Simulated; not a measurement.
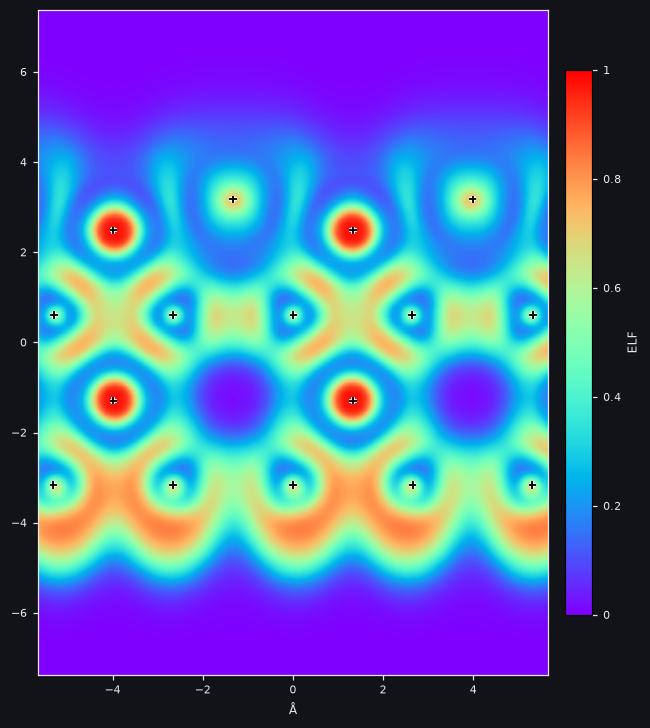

The electron localisation function on a plane through atoms (crosses mark nuclei in the plane).

The calculation used an electronic-structure code, DFT PBEsol, scalar-relativistic, plane waves, PAW.

Candidates:
A. Co4Si8Ni (slab), a = 3.76 Å, b = 5.31 Å, c = 24.63 Å, α = 90.00°, β = 90.00°, γ = 90.00°. Not relaxed (largest force component 1.1 eV/Å); the program warned that a starting moment wasn't kept; spin-polarised, but the moments vanished.
B. AlCu, a = 11.94 Å, b = 4.06 Å, c = 6.83 Å, α = 89.94°, β = 124.69°, γ = 89.99°. Space group P-1; a structure from a database of computed crystals, not necessarily the ambient phase; computed without spin polarisation.
C. CoSi2 (slab), a = 3.76 Å, b = 5.31 Å, c = 22.63 Å, α = 90.00°, β = 90.00°, γ = 90.00°. Relaxed with some atoms held in place (force components of up to 0.4 eV/Å remain on those); computed without spin polarisation.

Which system is this?

Candidate A: Co4Si8Ni on the (100) plane of the calculation cell, a cut from vacuum to vacuum, which holds Si, Co and Ni. Co–Si (2.30 Å): the ELF peaks at about 0.70 in the valence shell of Si, 0.9 Å from its nucleus, and is about 0.50 at the midpoint.

Wall time of the runs: PBEsol single point (13 atoms), 91 s on 4 threads of Arm Neoverse V2; PBEsol relaxation (12 atoms), 1.9 min on 2 threads of Arm Neoverse V2; PBEsol cell relaxation (10 atoms), 5.7 min on 2 threads of Arm Neoverse V1. This isn't a like-for-like benchmark. The hosts were shared with other jobs. The program was a development build.
